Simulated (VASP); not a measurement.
Run report: TiNi, single-point calculation (part 2 of 2)

Continued. System: TiNi (P2₁/m, 4 atoms in the cell). Method: Kohn-Sham DFT of a periodic cell, PBEsol, VASP PAW PBE potentials, recommended, no spin polarisation (VASP 6.6.1); cutoff 520 eV, 8×6×4 k-mesh, Gaussian smearing of 0.1 eV. The structure derives from an entry of the Crystallography Open Database.

Geometry of the input (Å; fractional positions):
```
2.8529  0.0000  -0.0553
0.0000  4.0153  0.0000
-0.7388  0.0000  4.6302
Ti 0.3974  0.7500  0.7139
Ti 0.6026  0.2500  0.2861
Ni 0.0516  0.7500  0.1717
Ni 0.9484  0.2500  0.8283
```

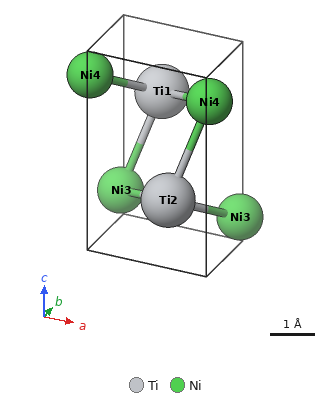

*The structure as given in the input (ball-and-stick view of the cell of the calculation, seen slightly off an axis; atoms are numbered from 1 in the order of the input).*

**Parts of OUTCAR, continued**
```
   k-points           NKPTS =     72   k-points in BZ     NKDIM =     72   number of bands    NBANDS=     30
   number of dos      NEDOS =    301   number of ions     NIONS =      4
   total plane-waves  NPLWV =  25920
   dimension x,y,z NGX =    24 NGY =   30 NGZ =   36
   dimension x,y,z NGXF=    48 NGYF=   60 NGZF=   72
   ions per type =               2   2
   NGX,Y,Z   is equivalent  to a cutoff of  13.98, 12.42, 12.76 a.u.
   NGXF,Y,Z  is equivalent  to a cutoff of  27.97, 24.84, 25.53 a.u.
 SYSTEM =  unknown system
   PREC   = accura    normal or accurate (medium, high low for compatibility)
   ISTART =      0    job   : 0-new  1-cont  2-samecut
   ICHARG =      2    charge: 1-file 2-atom 10-const
   ISPIN  =      1    spin polarized calculation?
   LNONCOLLINEAR =      F non collinear calculations
   LSORBIT =      F    spin-orbit coupling
   LASPH  =      T    aspherical Exc in radial PAW
   ENCUT  =  520.0 eV  38.22 Ry    6.18 a.u.   5.31  7.47  8.72*2*pi/ulx,y,z
   NELM   =    100;   NELMIN=  2; NELMDL= -5     # of ELM steps
   EDIFF  = 0.1E-05   stopping-criterion for ELM
   LREAL  =      F    real-space projection
   EDIFFG = 0.1E-04   stopping-criterion for IOM
   NSW    =      0    number of steps for IOM
   IBRION =     -1    ionic relax: 0-MD 1-quasi-New 2-CG
   NFREE  =      0    steps in history (QN), initial steepest desc. (CG)
   ISIF   =      2    stress and relaxation
   ISYM   =      2    0-nonsym 1-usesym 2-fastsym
   POTIM  = 0.5000    time-step for ionic-motion
   TEBEG  =    0.0;   TEEND  =   0.0 temperature during run
   PSTRESS=    0.0 pullay stress
   NELECT =      44.0000    total number of electrons
   NUPDOWN=      -1.0000    fix difference up-down
   EMIN   =  10.00;   EMAX   =-10.00  energy-range for DOS
   EFERMI =   0.00;   METHOD = LEGACY
   ISMEAR =     0;   SIGMA  =   0.10  broadening in eV -4-tet -1-fermi 0-gaus
   EFERMI_NEDOS =   21; number of points for ismear=-14 and -15
   IALGO  =     68    algorithm
   IMIX   =      4    mixing-type and parameters
     AMIX     =   0.40;   BMIX     =  1.00
     AMIX_MAG =   1.60;   BMIX_MAG =  1.00
  volume/ion in A,a.u.               =      13.22        89.21
  Fermi-wavevector in a.u.,A,eV,Ry     =   1.539824  2.909845 32.260188  2.371057
  Thomas-Fermi vector in A             =   2.645997
   LORBIT       =      0    0 simple, 1 ext, 2 COOP (PROOUT), +10 PAW based schemes
   GGA     = PS    functional components
   LHFCALC =     F    Hartree Fock is set to
   AEXX    =    0.0000 exact exchange contribution
   IVDW    =     0    specifies the selected vdW correction
   LEPSILON=     F    determine dielectric tensor
   LRPA    =     F    only Hartree local field effects (RPA)
 non-spin polarized calculation
 RMM-DIIS sequential band-by-band and
 Gauss-broadening in eV      SIGMA  =   0.10
  energy-cutoff  :      520.00
  volume of cell :       52.88
 maximum number of plane-waves:      1439
 NGX is ok and might be reduce to    24
   NGX = 11   NGY = 15   NGZ = 17

 number of electron      43.9999975 magnetization

 Free energy of the ion-electron system (eV)
  ---------------------------------------------------
  ext. energy  EPLUGINS =         0.00000000
  ---------------------------------------------------
  free energy    TOTEN  =       -30.60441255 eV

  energy without entropy =      -30.59307402  energy(sigma->0) =      -30.59874328

 E-fermi :   9.4978     XC(G=0): -12.6873     alpha+bet :-17.4000

 val. band max:        9.4935801930   @ k =  -0.1250   0.1667   0.2500
 cond. band min:       9.5044797383   @ k =   0.3750   0.3333   0.0000
 fundamental gap:      0.0108995453
 Fermi energy:         9.4977500672

 k-point     1 :       0.0000    0.0000    0.0000
  band No.  band energies     occupation
      1     -47.3178      2.00000
      2     -47.2710      2.00000
      3     -23.7470      2.00000
      4     -23.7149      2.00000
      5     -23.5749      2.00000
      6     -23.5144      2.00000
      7     -23.4519      2.00000
      8     -23.4374      2.00000
      9       1.6972      2.00000
     10       5.2365      2.00000
     11       5.5921      2.00000
     12       5.6652      2.00000
     13       5.8051      2.00000
     14       6.8793      2.00000
     15       7.2005      2.00000
     16       7.3014      2.00000
     17       7.4470      2.00000
     18       7.7704      2.00000
     19       7.8265      2.00000
     20       7.8487      2.00000
     21       8.9384      2.00000
     22       9.5997      0.14940
     23       9.8505      0.00000
     24       9.8678      0.00000
     25      10.9446      0.00000
     26      11.5433      0.00000
     27      11.6305      0.00000
     28      11.9027      0.00000
     29      11.9946      0.00000
     30      12.3502      0.00000

 k-point     2 :       0.1250    0.0000    0.0000
  band No.  band energies     occupation
      1     -47.3093      2.00000
      2     -47.2642      2.00000
      3     -23.7377      2.00000
      4     -23.7069      2.00000
      5     -23.5714      2.00000
      6     -23.5344      2.00000
      7     -23.5026      2.00000
      8     -23.4905      2.00000
      9       2.0379      2.00000
     10       5.4669      2.00000
     11       5.7190      2.00000
     12       5.7581      2.00000
     13       5.9276      2.00000
     14       6.8412      2.00000
     15       7.1137      2.00000
     16       7.2195      2.00000
     17       7.3856      2.00000
     18       7.6612      2.00000
     19       7.7831      2.00000
     20       7.9161      2.00000
     21       8.8238      2.00000
     22       9.6670      0.01668
     23       9.7014      0.00398
     24      10.0702      0.00000
     25      10.1831      0.00000
     26      11.3704      0.00000
     27      11.5306      0.00000
     28      11.8012      0.00000
     29      12.2693      0.00000
     30      12.5885      0.00000

 k-point     3 :       0.2500    0.0000    0.0000
  band No.  band energies     occupation
      1     -47.2887      2.00000
      2     -47.2478      2.00000
      3     -23.7147      2.00000
      4     -23.7083      2.00000
      5     -23.6816      2.00000
      6     -23.6258      2.00000
      7     -23.5633      2.00000
      8     -23.4939      2.00000
      9       2.9926      2.00000
     10       5.8541      2.00000
     11       5.9451      2.00000
     12       6.1508      2.00000
     13       6.1660      2.00000
     14       6.7086      2.00000
     15       6.7504      2.00000
     16       7.1953      2.00000
     17       7.2507      2.00000
     18       7.5589      2.00000
     19       7.6402      2.00000
     20       8.1505      2.00000
     21       8.6227      2.00000
     22       8.7958      2.00000
     23       9.7922      0.00003
     24      10.0419      0.00000
     25      10.7731      0.00000
     26      11.0707      0.00000
     27      11.1014      0.00000
     28      11.8795      0.00000
     29      12.3158      0.00000
     30      13.1958      0.00000

 k-point     4 :       0.3750    0.0000    0.0000
  band No.  band energies     occupation
      1     -47.2677      2.00000
      2     -47.2316      2.00000
      3     -23.8385      2.00000
      4     -23.8157      2.00000
      5     -23.6907      2.00000
      6     -23.6375      2.00000
      7     -23.5560      2.00000
      8     -23.4871      2.00000
      9       4.3225      2.00000
     10       6.0227      2.00000
     11       6.0983      2.00000
     12       6.2365      2.00000
     13       6.3635      2.00000
     14       6.4964      2.00000
     15       6.6195      2.00000
     16       7.1188      2.00000
     17       7.3095      2.00000
     18       7.4502      2.00000
     19       7.8177      2.00000
     20       8.1395      2.00000
     21       8.3466      2.00000
     22       8.6703      2.00000
     23       9.6382      0.04699
     24       9.9870      0.00000
     25      10.7856      0.00000
     26      10.9069      0.00000
     27      11.4269      0.00000
     28      12.0662      0.00000
     29      12.2473      0.00000
     30      13.5588      0.00000

 k-point     5 :       0.5000    0.0000    0.0000
  band No.  band energies     occupation
      1     -47.2589      2.00000
      2     -47.2250      2.00000
      3     -23.9020      2.00000
      4     -23.8733      2.00000
      5     -23.6804      2.00000
      6     -23.6291      2.00000
      7     -23.5534      2.00000
      8     -23.4844      2.00000
      9       5.2366      2.00000
     10       5.9499      2.00000
     11       6.1412      2.00000
     12       6.2039      2.00000
     13       6.3807      2.00000
     14       6.4032      2.00000
     15       6.5011      2.00000
     16       7.0633      2.00000
     17       7.3605      2.00000
     18       7.3780      2.00000
     19       7.9360      2.00000
     20       8.2252      2.00000
     21       8.2621      2.00000
     22       8.8925      2.00000
     23       9.3398      1.97450
     24       9.9461      0.00000
     25      10.5152      0.00000
     26      10.9125      0.00000
     27      11.1616      0.00000
     28      12.1930      0.00000
     29      12.8757      0.00000
     30      13.5605      0.00000

 [... the levels of 18 k-points are left out ...]

 k-point    24 :       0.3750    0.0000    0.2500
  band No.  band energies     occupation
      1     -47.2638      2.00000
      2     -47.2354      2.00000
      3     -23.8418      2.00000
      4     -23.8125      2.00000
      5     -23.6747      2.00000
      6     -23.6129      2.00000
      7     -23.5725      2.00000
      8     -23.5141      2.00000
      9       4.7549      2.00000
     10       5.7664      2.00000
     11       6.1040      2.00000
     12       6.1379      2.00000
     13       6.2305      2.00000
     14       6.4574      2.00000
     15       6.5959      2.00000
     16       6.9584      2.00000
     17       7.4218      2.00000
     18       7.4460      2.00000
     19       7.8190      2.00000
     20       8.1215      2.00000
     21       8.1296      2.00000
     22       9.4375      1.60597
     23       9.7258      0.00126
     24      10.1965      0.00000
     25      10.8027      0.00000
     26      11.0448      0.00000
     27      11.2211      0.00000
     28      11.9475      0.00000
     29      12.0724      0.00000
     30      12.2178      0.00000

 [... further k-points ...]

------------------------ aborting loop because EDIFF is reached ----------------------------------------

  FORCE on cell =-STRESS in cart. coord.  units (eV):
  Direction    XX          YY          ZZ          XY          YZ          ZX
  --------------------------------------------------------------------------------------
  -------------------------------------------------------------------------------------
  Total        0.0852774     -0.1249516     -0.1572939      0.0000000      0.0000000     -0.0213355
  in kB        2.5839269     -3.7860671     -4.7660473      0.0000000      0.0000000     -0.6464703
  external PRESSURE =      -1.9893958 kB  Pullay stress =       0.0000000 kB

 VOLUME and BASIS-vectors are now :
 -----------------------------------------------------------------------------
  energy-cutoff  :      520.00
  volume of cell :       52.88
      direct lattice vectors                 reciprocal lattice vectors
     2.852934855  0.000000000 -0.055337045     0.351604490  0.000000000  0.056105340
     0.000000000  4.015290783  0.000000000     0.000000000  0.249047965  0.000000000
    -0.738841694  0.000000000  4.630219779     0.004202123  0.000000000  0.216643000

 POSITION                                       TOTAL-FORCE (eV/Angst)
 -----------------------------------------------------------------------------------
      0.60628      3.01147      3.28370         0.013854     -0.000000      0.023357
      1.50782      1.00382      1.29118        -0.013854     -0.000000     -0.023357
      0.02034      3.01147      0.79222         0.010195      0.000000     -0.038880
      2.09375      1.00382      3.78266        -0.010195     -0.000000      0.038880
 -----------------------------------------------------------------------------------
    total drift:                                0.000000     -0.000000     -0.000000

  FREE ENERGIE OF THE ION-ELECTRON SYSTEM (eV)
  ---------------------------------------------------
  free  energy   TOTEN  =       -30.6044125469 eV

  energy  without entropy=      -30.5930740193  energy(sigma->0) =      -30.59874328
```

**CONTCAR**
```
TiNi
   1.00000000000000
     2.8529348547000000    0.0000000000000000   -0.0553370449000000
     0.0000000000000000    4.0152907830000002    0.0000000000000000
    -0.7388416940000000    0.0000000000000000    4.6302197794000000
  Ti              Ni
     2     2
Direct
     0.3974026093999967    0.7500000000000000    0.7139381552999993
     0.6025973906000033    0.2500000000000000    0.2860618447000007
     0.0516008581000023    0.7500000000000000    0.1717143449000034
     0.9483991418999977    0.2500000000000000    0.8282856550999966

  0.00000000E+00  0.00000000E+00  0.00000000E+00
  0.00000000E+00  0.00000000E+00  0.00000000E+00
  0.00000000E+00  0.00000000E+00  0.00000000E+00
  0.00000000E+00  0.00000000E+00  0.00000000E+00
```

Timing: the PBEsol single point behind this (4 atoms in its input) took 1.8 min (wall time) on one MPI rank of Intel Xeon 6975P-C (Granite Rapids). Command: `mpirun -np 1 vasp_std > vasp.out`. The host was shared, so the time is rough.
